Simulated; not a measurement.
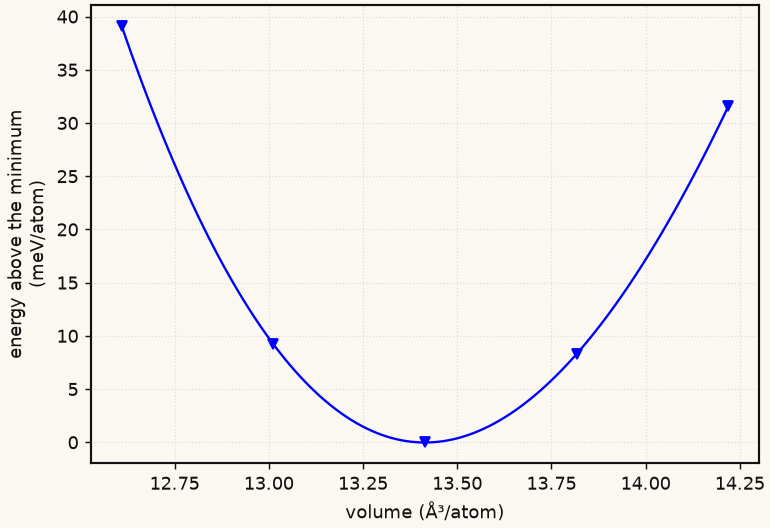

The plot gives the computed energy above the minimum against volume.

Method: third-order Birch-Murnaghan fit to density functional energies at scaled volumes of the given relaxed cell, shape and atoms relaxed at each volume (as far as symmetry leaves them free); energies count from the fitted minimum; plane waves with PAW datasets, Γ-centred k mesh. Level: r2SCAN, no spin polarisation.

For which of these solids was it computed?
A. TaC, Fm-3m (No. 225)
B. BN, Fmm2 (No. 42)
C. AlGaAs₂, R3m (No. 160)
D. Si₂W, I4/mmm (No. 139)

Answer. D, Si₂W: energy above the minimum from 0.0 meV/atom to 39.1 meV/atom, V0 13.41 Å³/atom, B0 233 GPa. The others give: TaC, energy above the minimum from 0.0 meV/atom to 46.9 meV/atom, V0 11.1 Å³/atom, B0 339 GPa; AlGaAs₂, energy above the minimum from 0.0 meV/atom to 21.3 meV/atom, V0 22.83 Å³/atom, B0 74.1 GPa; BN, energy above the minimum from 0.0 meV/atom to 2.5 meV/atom, V0 9.415 Å³/atom, B0 19 GPa.

For BN, limits of the calculation: pressure derivative unusual.

Run times: 20 of the runs behind this (inputs of 2 to 4 atoms) took 5.2 s to 2.3 min of wall time each (median 66 s), on one thread of various AMD EPYC and Intel Xeon processors. The hosts were shared, so the times are rough. The program was a development build.
